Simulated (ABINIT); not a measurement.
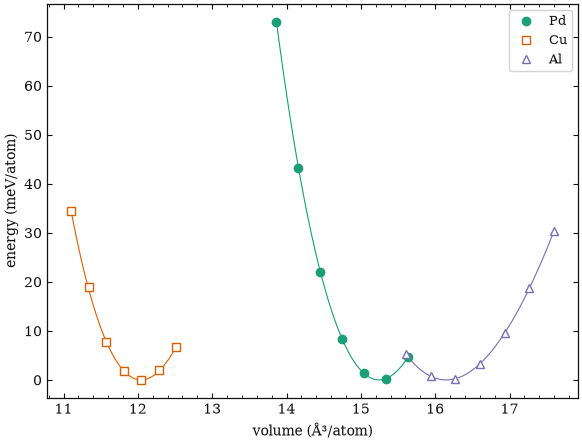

The plot gives the computed energy against volume, with one curve for each element, for Al, Cu and Pd (all in space group Fm-3m (No. 225)).

Method: plane-wave DFT, no spin polarisation; energies at scaled volumes of the given cell, shape and fractions fixed, counted from the fit's minimum, third-order Birch-Murnaghan fit (ABINIT 10.8.3). Level: OLYP.

| setting | value |
| --- | --- |
| occupations | Fermi–Dirac |
| smearing width | 0.05 eV |
| potentials | JTH PAW PBE v2.0 |

Settings that differ: Pd: wave cutoff 626 eV, k mesh 12×12×12; Cu: wave cutoff 544 eV, k mesh 13×13×13; Al: wave cutoff 544 eV, k mesh 11×11×11.

Order the curves by fitted equilibrium volume, smallest first.

Cu 12.044, Pd 15.244, Al 16.148 Å³/atom.

Order the curves by fitted bulk modulus, smallest first.

Al 87.0, Cu 126.6, Pd 156.2 GPa.

Note: pressures at fixed basis lie under the slope of the energies; the cutoff is too low for a sound stress, which is left out (Cu).

The computed values:

Pd:
```
volume (Å³/atom)  energy (meV/atom)
          13.865              73.05
          14.160              43.18
          14.455              22.09
          14.750               8.40
          15.045               1.32
          15.340               0.16
          15.635               4.72
```

Cu:
```
volume (Å³/atom)  energy (meV/atom)
           11.10              34.37
           11.34              18.87
           11.57               7.63
           11.81               1.79
           12.05              -0.07
           12.28               2.06
           12.52               6.72
```

Al:
```
volume (Å³/atom)  energy (meV/atom)
           15.61               5.24
           15.94               0.76
           16.27               0.25
           16.60               3.30
           16.93               9.56
           17.27              18.70
           17.60              30.39
```

Time and hardware: 3 timed runs behind this (OLYP equation of state) took 23 s to 2 min of wall time each, on one thread of Arm Neoverse V1 or Intel Xeon 6975P-C (Granite Rapids). Launch command: `abinit run.abi > log 2>&1`. The hosts were shared, so the times are rough.
